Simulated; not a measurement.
# Rh (Rhodium) (Fm-3m): equation of state

How stiff is Rh (Rhodium) in PBEsol, and what volume does it want? The cell is scaled to several volumes.

Program: an electronic-structure code. These are calculated values, not measurements. Logs are shortened: lines on timing, memory, paths and dates and some standing lists are left out, and cuts for length are marked.

**Experimental background.**

From “Thermal equation of state of rhodium characterized by XRD in a resistively heated diamond anvil cell”, 2024, pmc:11535440, for a bulk crystal of Rh: bulk modulus 264 ± 1 GPa.

How close the calculation comes is told below.

### 1 The structure

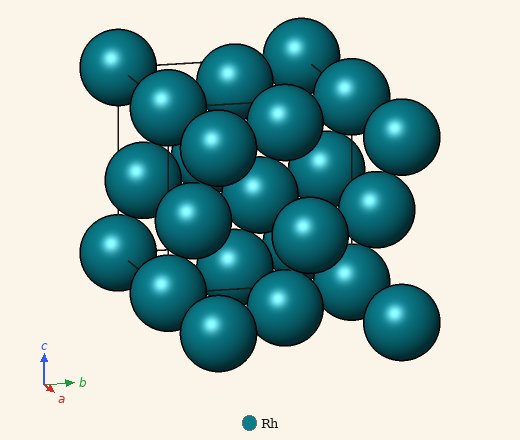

The structure, seen slightly off an axis (rhodium blue).

### 2 Single point, PBEsol, 12.85 Å³/atom (volume scaled by 0.94)

The input, input.yaml:

```yaml
crystal:
  lattice:
    - [0.0, 1.8591074964, 1.8591074964]
    - [1.8591074964, 0.0, 1.8591074964]
    - [1.8591074964, 1.8591074964, 0.0]
  atoms:
    - { symbol: Rh, position: [0.0, 0.0, 0.0] }
hamiltonian:
  xc: pbesol
  pseudopotentials: { kind: paw }
kpoints:
  mp_grid: { grid: [12, 12, 12] }
scf:
  occupations: { method: fermi_dirac, width: 0.05 }
output:
  forces: true
  stress: true
  eigenvalues: true
```

Potentials or basis: built-in PAW.

Run with:

```
$ dft run input.yaml --threads 2 --pin off --max-ram 5632MiB --backend cpu --events-out ev --progress --plain --runs-dir out
```

What it wrote:

```text
Warning: RAYON_NUM_THREADS=2 ignored (pool sized by the plan → 2); use --threads N
Engine: dft, aarch64-unknown-linux-gnu
Pseudopotentials: kind: paw
Pseudopotential: Rh, paw, valence charge 17, recommended cutoff 420 eV (normal), Rh.paw
Functional definition: PBEsol
  exchange = pbesol_x
  correlation = pbesol_c
Crystal: 1 atoms, lattice volume = 12.851 Å³
Basis set: ecut = 420 eV, 259 PW (Γ), exchange–correlation on 36×36×36 points (8 copies of the dense FFT grid, shifted against one another)
Bands: 13, of which v1, the nominal top of the filled ones, is band 9 counted from 1 (8 counted from 0)
Symmetry: 48 space group operations
Space group: Fm-3m (ITA 225), of the structure as read, at distance tolerance 2.3e-5 Å
k-points: 72 of 1728
Non-local potential: Rh, projectors of the file, l = 0: 3, l = 1: 2, l = 2: 2, l = 3: 1
PAW form: soft (Blöchl's): semilocal exchange-correlation on the pseudo side does not see the compensation charge
PAW frozen core: Rh, regenerated for the run's functional, and the local potential with it (the file was generated under x = pbe(κ = 0.804, μ = 0.2195149727645171), c = pbe(β = 0.06672455060314922))
PAW one-centre angular grid: Rh, 590 points (default); XC on 64 Gauss nodes
Initial density: superposition of atomic densities (neutral atoms: chi_scale 0, normalization atom), corrected by the library's trained network
Initial wavefunctions: pseudopotential atomic-orbital guess
Functional: x = pbesol(κ = 0.804, μ = 0.12345679012345678), c = pbesol(β = 0.046)
SCF iter   1: F=—  HF=-6338.726625 eV  |F-HF|=—  |Δ(HF+E_count)|=         —  Δρ=1.09e-2  dr2=1.18e-2  ethr=1.77e-3  ⟨swp⟩=5.1  Hψ=5218  notcnv=0
preconditioner: auto → none  [metal: Δε(μ)=0.109 eV  Ē_g=14.699 eV  σ=0.050 eV  W_gap=0.44  n_scr=0 (ndim 8)  ℏωp=31.1 eV  f_vac=0.000  D(μ)=0.82/eV (n_scr^D=14)]
SCF iter   2: F=—  HF=-6338.723163 eV  |F-HF|=—  |Δ(HF+E_count)|=   3.46e-3  Δρ=3.80e-3  dr2=9.23e-4  ethr=6.94e-5  ⟨swp⟩=2.7  Hψ=2274  notcnv=0
SCF iter   3: F=—  HF=-6338.722910 eV  |F-HF|=—  |Δ(HF+E_count)|=   2.53e-4  Δρ=1.56e-3  dr2=5.76e-5  ethr=5.43e-6  ⟨swp⟩=2.4  Hψ=1402  notcnv=0
SCF iter   4: F=—  HF=-6338.722910 eV  |F-HF|=—  |Δ(HF+E_count)|=   1.29e-7  Δρ=9.04e-5  dr2=2.95e-7  ethr=3.39e-7  ⟨swp⟩=2.0  Hψ=1520  notcnv=0
iter 5 did not close the SCF: its close was put off for the readings that it lacked (scf_convergence_deferred on its scf_iter line)
SCF iter   5: F=-6338.722910 eV  HF=-6338.722910 eV  |F-HF|=3.03e-9  |Δ(HF+E_count)|=   1.29e-8  Δρ=1.98e-5  dr2=8.75e-9  ethr=1.74e-9  ⟨swp⟩=2.1  Hψ=1482  notcnv=0
SCF iter   6: F=-6338.722910 eV  HF=-6338.722910 eV  |F-HF|=9.91e-11  |Δ(HF+E_count)|=   4.16e-9  Δρ=4.14e-6  dr2=3.88e-10  ethr=5.14e-11  ⟨swp⟩=2.0  Hψ=2748  notcnv=0
SCF 1 converged in 6 iterations: F = -6338.722910 eV  dr2 = 3.88e-10
SCF converged after 6 iterations
Free energy (F): -6338.722910 eV
Harris-Foulkes:  -6338.722910 eV  (|F-HF|=9.91e-11)
Internal energy: -6338.715661 eV  (E = F + TS)
E sigma→0 (E₀):  -6338.719286 eV
Entropy (-TS):   -0.007249 eV (-7.249 meV/atom)
Fermi energy:    24.271331 eV
--- Per-component energies (eV) ---
  E_band       = -58.162253
  E_kinetic    = 575.617381
  E_local      = -1480.190714  (includes V_loc(G=0)·N_el)
  E_nonlocal   = 356.215783
  E_hartree    = 520.572117
  E_xc         = -221.628344
  E_vxc        = -279.323999  (∫ρ·V_xc dr)
  E_paw        = -3523.846118  (= ΣΔE_a)
  E_vpaw       = -271.626008  (= ΣTr[D̂ρ^β])
  E_aug_tail   = 0.000825  (compensation charges beyond the density's cutoff)
  E_ewald      = -2565.732790
  E_core_change = 0.276200  (= ΣΔE_core)
  E_smearing   = -0.007249  (= −TS)
  E_closure    = 0.000000  (closes the sum)
  Σ components = -6338.722910   (vs F -6338.722910, Δ=0.00e0)
--- Forces (eV/Å), atoms counted from 1 ---
  atom   1  Rh     0.00000000    -0.00000000     0.00000000
  max |Σ_I F_I| component: 2.67e-32 eV/Å
--- Stress (GPa, compression-positive) ---
       16.415657      -0.000000      -0.000000
       -0.000000      16.415657      -0.000000
        0.000000       0.000000      16.415657
  P = ⅓ Tr σ = 16.4157 GPa (164.157 kbar)
--- Band table (eV; the first three rows and the last of 72) ---
  k-point 0: bands = ["-54.8013", "-22.1897", "-22.1897", "-22.1897", "15.6921", "20.8007", "20.8007", "20.8007", "23.1460", "23.1460", "39.8882", "45.5733", "45.5733"]
  k-point 1: bands = ["-54.7913", "-22.2544", "-22.1983", "-22.1983", "15.9878", "20.6672", "20.9180", "20.9180", "23.0801", "23.0801", "40.3325", "44.2636", "46.0221"]
  k-point 2: bands = ["-54.7636", "-22.4292", "-22.2217", "-22.2217", "16.7645", "20.4343", "21.1557", "21.1557", "23.0212", "23.0212", "41.3512", "41.9711", "47.2823"]
  k-point 71: bands = ["-54.5990", "-22.8000", "-22.8000", "-22.5396", "18.6470", "20.0129", "20.0129", "22.8796", "25.3644", "34.3273", "34.3273", "36.0414", "37.5304"]
```

It took 0.61 s on 2 threads of Arm Neoverse V1, shared host; peak memory 0.25 GiB.

What came out:

```
Free energy            : -6338.7229 eV
Pressure               : 16.4 GPa
Band gap on the k mesh : none (metal or under the smearing width)
```

### 3 Single point, PBEsol, 13.12 Å³/atom (volume scaled by 0.96)

The input, input.yaml:

```yaml
crystal:
  lattice:
    - [0.0, 1.8722002341, 1.8722002341]
    - [1.8722002341, 0.0, 1.8722002341]
    - [1.8722002341, 1.8722002341, 0.0]
  atoms:
    - { symbol: Rh, position: [0.0, 0.0, 0.0] }
hamiltonian:
  xc: pbesol
  pseudopotentials: { kind: paw }
kpoints:
  mp_grid: { grid: [12, 12, 12] }
scf:
  occupations: { method: fermi_dirac, width: 0.05 }
output:
  forces: true
  stress: true
  eigenvalues: true
  write_density: true
  write_potential: true
  elf: true
  volumetric_format: npy
```

Potentials or basis: built-in PAW.

Run with:

```
$ dft run input.yaml --threads 2 --pin off --max-ram 5632MiB --backend cpu --events-out ev --progress --plain --runs-dir out
```

Run time: 1.3 s. Hardware: 2 threads of Arm Neoverse V1, shared host; peak memory 0.26 GiB.

Results (log left out):

- Free energy: -6338.7443 eV
- Pressure: 8.9 GPa
- Band gap on the k mesh: none (metal or under the smearing width)

### 4 Single point, PBEsol, 13.40 Å³/atom (volume scaled by 0.98)

The input, input.yaml:

```yaml
crystal:
  lattice:
    - [0.0, 1.8851123679, 1.8851123679]
    - [1.8851123679, 0.0, 1.8851123679]
    - [1.8851123679, 1.8851123679, 0.0]
  atoms:
    - { symbol: Rh, position: [0.0, 0.0, 0.0] }
hamiltonian:
  xc: pbesol
  pseudopotentials: { kind: paw }
kpoints:
  mp_grid: { grid: [12, 12, 12] }
scf:
  occupations: { method: fermi_dirac, width: 0.05 }
output:
  forces: true
  stress: true
  eigenvalues: true
```

Run with:

```
$ dft run input.yaml --threads 2 --pin off --max-ram 5632MiB --backend cpu --events-out ev --progress --plain --runs-dir out
```

Run time: 0.61 s. Hardware: 2 threads of Arm Neoverse V1, shared host; peak memory 0.26 GiB.

It converged, with:

| Property | Result |
| --- | --- |
| Free energy | -6338.7536 eV |
| Pressure | 2.2 GPa |
| Band gap on the k mesh | none (metal or under the smearing width) |

### 5 Single point, PBEsol, 13.67 Å³/atom

Changes to input.yaml since step 4:

```diff
@@ -2,5 +2,5 @@
   lattice:
-    - [0.0, 1.8851123679, 1.8851123679]
-    - [1.8851123679, 0.0, 1.8851123679]
-    - [1.8851123679, 1.8851123679, 0.0]
+    - [0.0, 1.89785, 1.89785]
+    - [1.89785, 0.0, 1.89785]
+    - [1.89785, 1.89785, 0.0]
   atoms:
```

Run with:

```
$ dft run input.yaml --threads 2 --pin off --max-ram 5632MiB --backend cpu --events-out ev --progress --plain --runs-dir out
```

Run time: 0.61 s. Hardware: 2 threads of Arm Neoverse V1, shared host; peak memory 0.26 GiB.

The run converged. Its results:

| Property | Result |
| --- | --- |
| Free energy | -6338.7522 eV |
| Pressure | -3.7 GPa |
| Band gap on the k mesh | none (metal or under the smearing width) |

### 6 Single point, PBEsol, 13.94 Å³/atom (volume scaled by 1.02)

Changes to input.yaml since step 5:

```diff
@@ -2,5 +2,5 @@
   lattice:
-    - [0.0, 1.89785, 1.89785]
-    - [1.89785, 0.0, 1.89785]
-    - [1.89785, 1.89785, 0.0]
+    - [0.0, 1.9104189093, 1.9104189093]
+    - [1.9104189093, 0.0, 1.9104189093]
+    - [1.9104189093, 1.9104189093, 0.0]
   atoms:
```

Potentials or basis: built-in PAW.

Run with:

```
$ dft run input.yaml --threads 2 --pin off --max-ram 5632MiB --backend cpu --events-out ev --progress --plain --runs-dir out
```

Run time: 0.63 s. Hardware: 2 threads of Arm Neoverse V1, shared host; peak memory 0.26 GiB.

It converged, with:

```
Free energy            : -6338.7413 eV
Pressure               : -8.9 GPa
Band gap on the k mesh : none (metal or under the smearing width)
```

### 7 Single point, PBEsol, 14.22 Å³/atom (volume scaled by 1.04)

Changes to input.yaml since step 6:

```diff
@@ -2,5 +2,5 @@
   lattice:
-    - [0.0, 1.9104189093, 1.9104189093]
-    - [1.9104189093, 0.0, 1.9104189093]
-    - [1.9104189093, 1.9104189093, 0.0]
+    - [0.0, 1.9228245745, 1.9228245745]
+    - [1.9228245745, 0.0, 1.9228245745]
+    - [1.9228245745, 1.9228245745, 0.0]
   atoms:
```

Run with:

```
$ dft run input.yaml --threads 2 --pin off --max-ram 5632MiB --backend cpu --events-out ev --progress --plain --runs-dir out
```

It took 0.65 s on 2 threads of Arm Neoverse V1, shared host; peak memory 0.26 GiB.

It converged, with:

```
Free energy            : -6338.7221 eV
Pressure               : -13.5 GPa
Band gap on the k mesh : none (metal or under the smearing width)
```

### 8 Single point, PBEsol, 14.49 Å³/atom (volume scaled by 1.06)

The input, input.yaml:

```yaml
crystal:
  lattice:
    - [0.0, 1.935072195, 1.935072195]
    - [1.935072195, 0.0, 1.935072195]
    - [1.935072195, 1.935072195, 0.0]
  atoms:
    - { symbol: Rh, position: [0.0, 0.0, 0.0] }
hamiltonian:
  xc: pbesol
  pseudopotentials: { kind: paw }
kpoints:
  mp_grid: { grid: [12, 12, 12] }
scf:
  occupations: { method: fermi_dirac, width: 0.05 }
output:
  forces: true
  stress: true
  eigenvalues: true
  write_density: true
  write_potential: true
  elf: true
  volumetric_format: npy
```

Run with:

```
$ dft run input.yaml --threads 2 --pin off --max-ram 5632MiB --backend cpu --events-out ev --progress --plain --runs-dir out
```

Run time: 0.81 s. Hardware: 2 threads of Arm Neoverse V1, shared host; peak memory 0.26 GiB.

Results (log left out):

```
Free energy            : -6338.6954 eV
Pressure               : -17.6 GPa
Band gap on the k mesh : none (metal or under the smearing width)
```

### 9 Equation of state, PBEsol

Potentials or basis: built-in PAW.

This step only gathers the single runs of the series.

What came out:

```
Equilibrium volume                      : 13.49 Å³/atom
Bulk modulus                            : 296 GPa
Pressure derivative of the bulk modulus : 5.1
```

Energy against volume, from the lowest point:
```csv
volume (Å³/atom),energy (meV/atom)
12.851,30.74
13.125,9.31
13.398,0.00
13.671,1.45
13.945,12.34
14.218,31.59
14.492,58.23
```

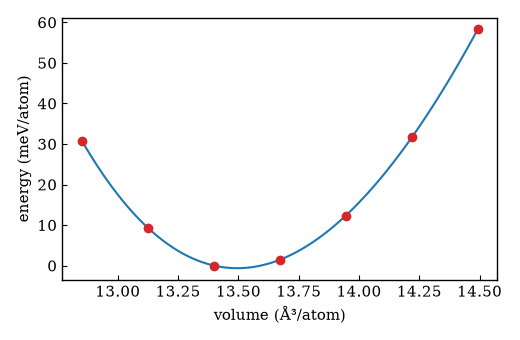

Energy against volume with the fitted curve.

### 10 Against experiment

Step 9. A measured bulk modulus of Rh is 264 GPa (quoted in “Thermal equation of state of rhodium characterized by XRD in a resistively heated diamond anvil cell”, 2024, pmc:11535440); the calculated 296 GPa misses it by +12.2 %. The fit is for a static lattice scaled at fixed shape and fixed fractional positions.
